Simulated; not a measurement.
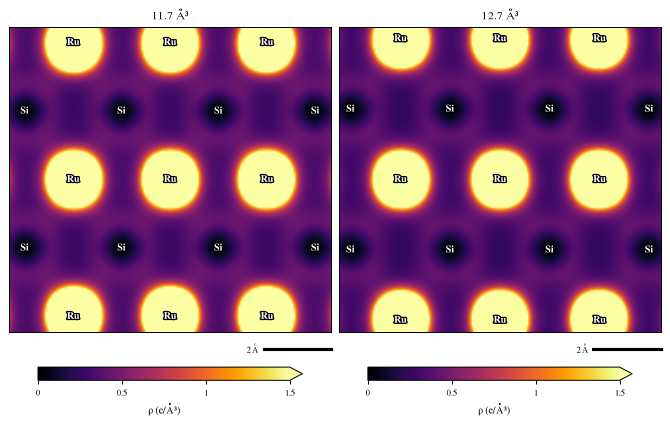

SiRu. The valence pseudo-density of cells scaled evenly to different volumes (given per atom above each panel), on the (110) plane of each (indices in the axes of the cell below), at one length scale and on one colour scale.

A structure from a database of computed crystals, not necessarily the ambient phase.

All numbers below come from an electronic-structure code, Kohn-Sham DFT of a periodic cell, HSE06, built-in PAW.

The density is the valence pseudo-density of a PAW calculation; it isn't the true density close to the nuclei.

The largest cell:

```xyz
2
Lattice="2.9354 0.0000 0.0000 0.0000 2.9354 0.0000 0.0000 0.0000 2.9354" Properties=species:S:1:pos:R:3 pbc="T T T"
Ru    0.0000    0.0000    0.0000
Si    1.4677    1.4677    1.4677
```

| volume (Å³/atom) | Si–Ru contact in the plane (Å) | ρ at its midpoint (e/Å³) | pressure (GPa) | 
| --- | --- | --- | --- |
| 11.66 | 2.474 | 0.494 | 16.4 | 
| 12.40 | 2.525 | ? | ? | 
| 12.65 | 2.542 | 0.440 | −8.8 | 

### Estimate the missing row, and compare with the calculation.

Over the known rows ln ρ falls by 1.70 per Å of Si–Ru distance (the line through the two), which gives 0.453 e/Å³ at 2.525 Å; the calculation gives 0.453 e/Å³. For the pressure, a straight line in volume between the neighbouring rows gives −2.4 GPa; the calculation gives −3.5, lower because pressure rises ever faster on compression.

Timing: 3 timed runs behind this (HSE06 single point; inputs of 2 atoms) needed 10 to 11 s of wall time each, on one NVIDIA H100 GPU, with 2 threads of AMD EPYC 7R13 (Zen 3). The hosts were shared with other jobs. The program was a development build.
